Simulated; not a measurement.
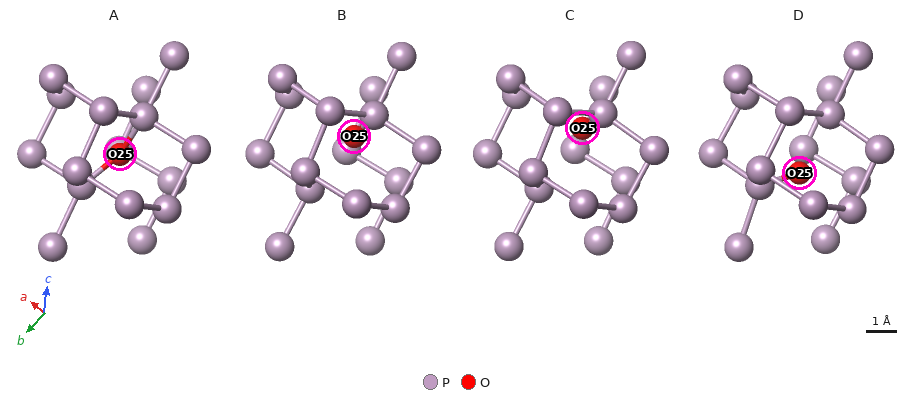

4 geometries from a converged minimum-energy path of a defect cell of composition P$_{24}$O (25 atoms in the cell), shuffled. A ball-and-stick model of the atoms within 3.9 Å of the middle of the path, seen from a free direction. The moving atom is ringed, with any periodic copies. Bonds to atoms that aren't drawn are left out.

All numbers below come from an electronic-structure code, DFT PBE+D3(BJ), scalar-relativistic, plane waves, PAW. Settings: plane-wave cutoff 420 eV; k-point mesh 4 × 4 × 4; Gaussian smearing 0.1 eV; 5 movable images; climbing image.

**Which frame is the top of the path?**

A. In order along the path, whose images run from 0 to 6: D (image 1, +0.09 eV), A (image 3, +0.86 eV), B (image 5, +0.09 eV), C (image 6, 0.00 eV). The O atom travels furthest, 1.85 Å from end to end, along [1 −1 2], on a path that bends up to 0.10 Å away from the straight line. At the highest image its nearest neighbour (P) is 1.73 Å away, against 1.52 Å at the start, and the surrounding atoms stand up to 0.13 Å off the mean of their end positions. Breaking: O–P (1.52 → 2.55 Å). Forming: O–P (2.55 → 1.52 Å).

Limits of the set-up: the periodic images lie only 8.3 Å apart, so the values are limited by the cell's size.

A run of the PBE+D3(BJ) path search behind this (25 atoms in its input) took 42 min of wall time on 4 threads of Arm Neoverse V1, with a peak memory of 4.9 GiB. Command: `dft run input.yaml --threads 4 --pin off --max-ram 8192MiB --backend cpu --events-out ev --progress --plain --runs-dir out`. The host was shared with other jobs. The program was a development build.
